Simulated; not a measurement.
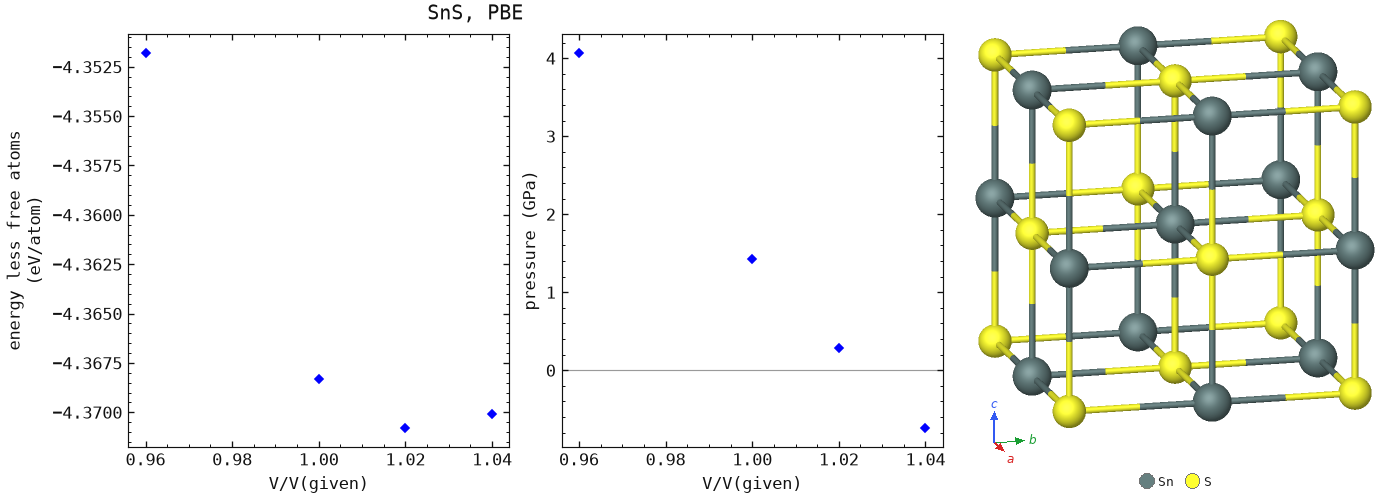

The plot gives the computed energy less free atoms and pressure against V/V(given) for SnS, space group Fm-3m (No. 225). The conventional cell is drawn beside the plot.

Cell as given: a = 4.101 Å, b = 4.101 Å, c = 4.101 Å, α = 60.00°, β = 60.00°, γ = 60.00°; 2 atoms.

Computed with an electronic-structure code: periodic Kohn-Sham DFT of a crystal at fixed atoms, scaled to the stated factor times the given cell; pressure positive in compression, energy less spherical unpolarised free atoms. Level: PBE.

| setting | value |
| --- | --- |
| method | all-electron LAPW |
| relativity | scalar |
| k mesh | 9×9×9 |
| occupations | Fermi–Dirac |
| smearing width | 0.03 eV |
| basis error target | 0.5 (meV/atom) |
| nucleus | Gaussian |

V(given) is 24.39 Å³/atom.

The point at V/V(given) 0.98 is left out of the plot. What does the calculation give there?

```
V/V(given)  energy less free atoms (eV/atom)  pressure (GPa)
      0.98                           -4.3621           2.678
```

Run times: 5 timed runs behind this (inputs of 2 atoms) took 4.6 to 8.6 s of wall time each (median 4.7 s), on one thread of Intel Xeon Platinum 8488C (Sapphire Rapids), where recorded. Some hosts were shared, so the times are rough. The program was a development build.
